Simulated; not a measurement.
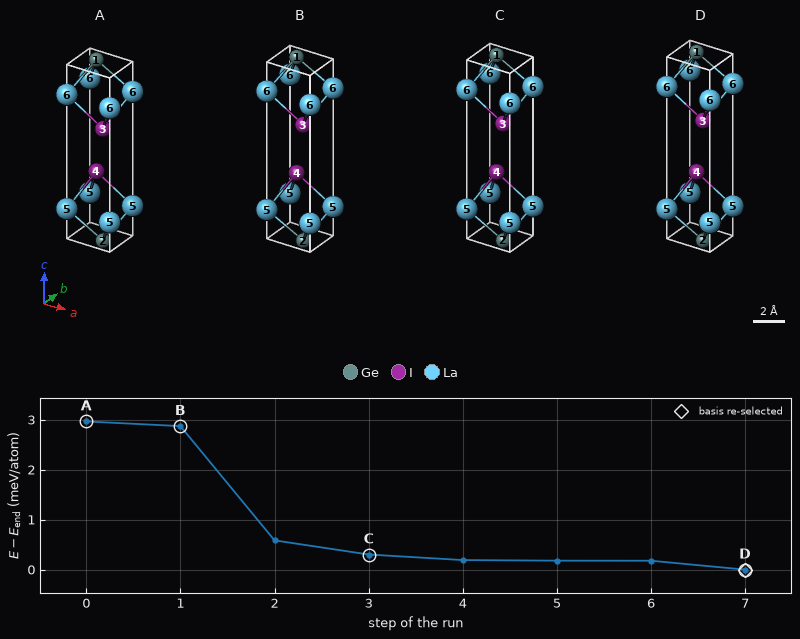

Frames of a relaxation of solid LaGeI (set up in P-3m1), marked on the history of the run. A ball-and-stick model of the cell of the calculation, seen slightly off an axis.

Computed with DFT PBE, scalar-relativistic, plane waves, PAW.

Input
```yaml
crystal:
  lattice:
    - [4.42018689, 0.0, 0.0]
    - [-2.21009344, 3.82799413, 0.0]
    - [0.0, 0.0, 11.96034463]
  atoms:
    - { symbol: Ge, position: [0.3333333333, 0.6666666667, 0.99076891] }
    - { symbol: Ge, position: [0.6666666667, 0.3333333333, 0.00923109] }
    - { symbol: I, position: [0.6666666667, 0.3333333333, 0.6503609] }
    - { symbol: I, position: [0.3333333333, 0.6666666667, 0.3496391] }
    - { symbol: La, position: [0.0, 0.0, 0.17202414] }
    - { symbol: La, position: [0.0, 0.0, 0.82797586] }
basis:
  ecutwfc: 420
kpoints:
  mp_grid: { grid: [9, 9, 4] }
hamiltonian:
  xc: pbe
scf:
  occupations: { method: gaussian, width: 0.05 }
output:
  forces: true
  stress: true
  eigenvalues: true
  write_density: true
  write_potential: true
  elf: true
  volumetric_format: npy
relax:
  adjacent_minimum: "off"
  f_tol: 0.005
  max_steps: 80
  cell: { stress_tol: 0.05 }
```

Run as
```bash
dft run input.yaml --threads 8 --pin off --max-ram 14336MiB --backend cpu --events-out ev --progress --plain --runs-dir out
```

**Describe the path.**

The largest moves relative to the cell, 0.23 Å, are those of I3 and I4. I3 goes along +c. By element the largest moves are I 0.23 Å, La 0.11 Å, Ge 0.01 Å. The volume changes by +5.5 %, with a = b 4.420 → 4.444 Å (+0.5 %), c 11.960 → 12.488 Å (+4.4 %). Among the contacts that change: Ge1–Ge2 2.562 → 2.577 Å, I3–La6 3.320 → 3.313 Å, Ge1–La5 3.348 → 3.356 Å, Ge1–La6 3.210 → 3.204 Å. The space group stays P-3m1 (No. 164). After 6 accepted moves (7 points after the start) the energy has fallen by 3.0 meV per atom. Largest force component: 0.12 eV/Å at the start, 0.005 eV/Å at the end. The pressure goes from 0.04 to −0.01 GPa. At 1 point the geometry stayed and the basis and grid were re-selected for the new cell (energy shift of 0.2 meV per atom at most each time). From step 0 to 1: I atoms move most (0.17 Å), volume +3.0 %, energy −0.1 meV per atom. From step 1 to 3: La atoms move most (0.02 Å), volume +0.8 %, energy −2.6 meV per atom. From step 3 to 7: I atoms move most (0.07 Å), volume +1.6 %, energy −0.3 meV per atom.

```csv
step,"E − E(0), meV/atom","largest force component, eV/Å","pressure, GPa","volume, Å³/atom",note
0,0.00,0.1246,0.04,33.729,
1,-0.09,0.2414,0.58,34.754,
2,-2.38,0.0237,0.17,34.625,
3,-2.66,0.0162,0.03,35.025,
4,-2.77,0.0029,-0.03,35.390,
5,-2.79,0.0056,-0.02,35.537,
6,-2.79,0.0049,-0.01,35.596,
7,-2.97,0.0050,-0.01,35.596,"same geometry, new basis"
```

Limits of the set-up: layers or molecules are held without a dispersion correction, so any spacing between them is unreliable.

The PBE cell relaxation behind this (6 atoms in its input) took 35 s (wall time) on 8 threads of Arm Neoverse V2, with a peak memory of 1.1 GiB. The host was shared, and the program was a development build.
